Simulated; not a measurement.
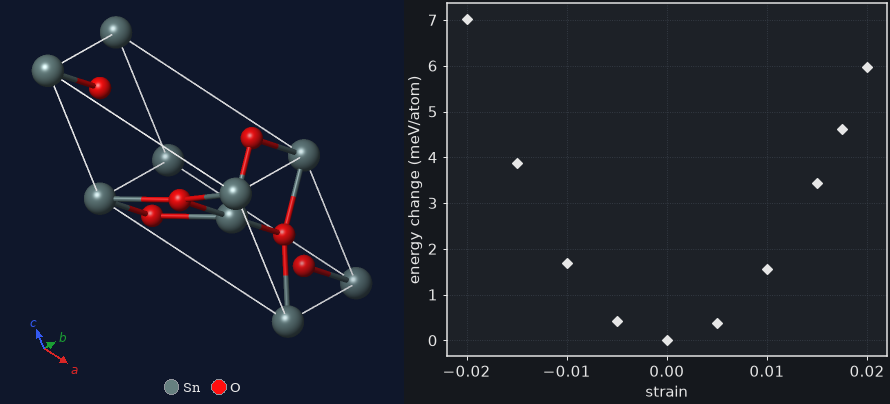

The plot gives the computed energy change against strain for SnO₂, space group I4_1/amd (No. 141). The cell is drawn beside the plot.

The given structure:
```yaml
crystal:
  lattice:
    - [-1.99954, 1.99954, 5.10209]
    - [1.99954, -1.99954, 5.10209]
    - [1.99954, 1.99954, -5.10209]
  atoms:
    - { symbol: Sn, position: [0.75000, 0.25000, 0.50000] }
    - { symbol: Sn, position: [0.00000, 0.00000, 0.00000] }
    - { symbol: O, position: [0.79637, 0.79637, 0.00000] }
    - { symbol: O, position: [0.95363, 0.45363, 0.50000] }
    - { symbol: O, position: [0.20363, 0.20363, 0.00000] }
    - { symbol: O, position: [0.54637, 0.04637, 0.50000] }
```

Calculation: homogeneous strain of a crystal along one Voigt pattern with engineering shear, fractional coordinates fixed, by plane-wave density functional theory with PAW datasets, free energies less that of the undisturbed cell, pressure positive in compression; scalar-relativistic. Level: r2SCAN, no spin polarisation.

- wave cutoff: 500 eV
- k mesh: 10×10×10
- occupations: Gaussian
- smearing width: 0.05 eV
- k shift: (0, 0, 0) (mesh steps)
- start: relaxed
- strain pattern: (0, 0, 1, 0, 0, 0) (xx yy zz yz xz xy with engineering shear)

From this curve and the settings, what does the calculation give for the tensile stress summed over the strain pattern, pressure and gap on the k mesh at the same points?

The tensile stress summed over the strain pattern rises from −8.6 GPa at strain −0.0200 to 6.8 GPa at 0.0200, and changes sign near 0.0000. The pressure falls from 4.652 GPa at strain −0.0200 to −3.882 GPa at 0.0200, and changes sign near 0.0000. The gap on the k mesh stays open and runs from 2.629 eV at strain −0.0200 to 2.050 eV at 0.0200.

```tsv
strain	tensile stress summed over the strain pattern (GPa)	pressure (GPa)	gap on the k mesh (eV)
-0.0200	-8.6	4.652	2.629
-0.0150	-6.3	3.414	2.554
-0.0100	-4.1	2.229	2.480
-0.0050	-2.0	1.095	2.407
0.0000	0.0	0.009	2.335
0.0050	1.8	-1.029	2.263
0.0100	3.6	-2.023	2.192
0.0150	5.2	-2.973	2.121
0.0175	6.0	-3.433	2.087
0.0200	6.8	-3.882	2.050
```

Time and hardware: 10 of the runs behind this (r2SCAN single point; inputs of 6 atoms) took 15 to 25 s of wall time each (median 25 s), on 1 to 2 threads of Arm Neoverse V2 or Intel Xeon at 2.7 GHz. Launch command of the longest: `dft run input.yaml --threads 1 --pin off --max-ram 2560MiB --backend cpu --events-out ev --progress --plain --runs-dir out`. The hosts were shared, and the program was a development build.
